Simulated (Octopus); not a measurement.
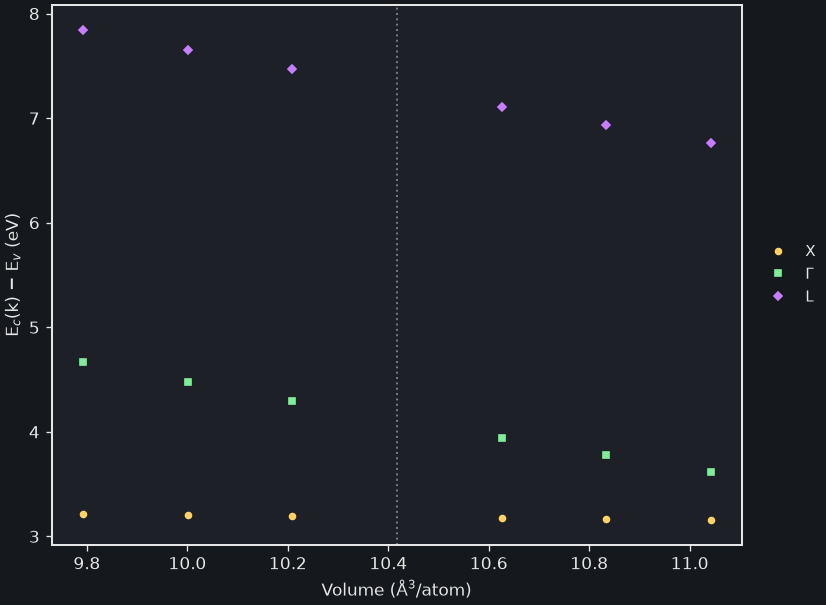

Lowest conduction level at each named k point, counted from the valence-band top at Γ. One run is left out (dotted line).

System: zincblende AlN, space group F-43m (No. 216), 2 atoms in the primitive cell. The cell is scaled uniformly. Method: PBEsol, pseudodojo_pbesol (PseudoDojo 0.4, PBEsol), no spin polarisation, no spin-orbit coupling, 10×10×10 k mesh, Fermi-Dirac smearing of 0.05 eV (Octopus 16.4).

```csv
volume,X (eV),Γ (eV),L (eV)
9.79 Å³/atom,3.21,4.67,7.85
10.00 Å³/atom,3.21,4.48,7.65
10.21 Å³/atom,3.20,4.29,7.46
10.63 Å³/atom,3.18,3.94,7.10
10.83 Å³/atom,3.17,3.78,6.93
11.04 Å³/atom,3.16,3.62,6.77
```

Question: What does the missing run, at 10.42 Å³/atom, give?

Answer: Fits through the other points against the logarithm of the volume give 3.19 eV at X, 4.12 eV at Γ and 7.29 eV at L (straight lines). The run itself gives 3.19, 4.12 and 7.28 eV, within 0.01 eV of the estimates.

Question: Which of these conduction levels is lowest, and does that change?

Answer: The lowest is the one at X, over the whole range, so among these points the gap stays indirect.

Question: What are the deformation potentials dE/d ln V?

Answer: Straight lines against ln V have slopes of −0.5 eV at X, −8.8 eV at Γ and −9.0 eV at L.

LDA, GGA and most meta-GGA functionals understate gaps. The usual form of AlN is wurtzite.

Wall-clock times with 2 atoms in the input: PBEsol single point, 1.8 min on one thread of Intel Xeon 6975P-C (Granite Rapids); PBEsol equation of state (6 runs), 2.7 to 3.2 min each on one thread of Arm Neoverse V1. Launch command: `OMP_NUM_THREADS=1 octopus > out.log`. This isn't a like-for-like benchmark. The hosts were shared with other jobs, which can slow a run.
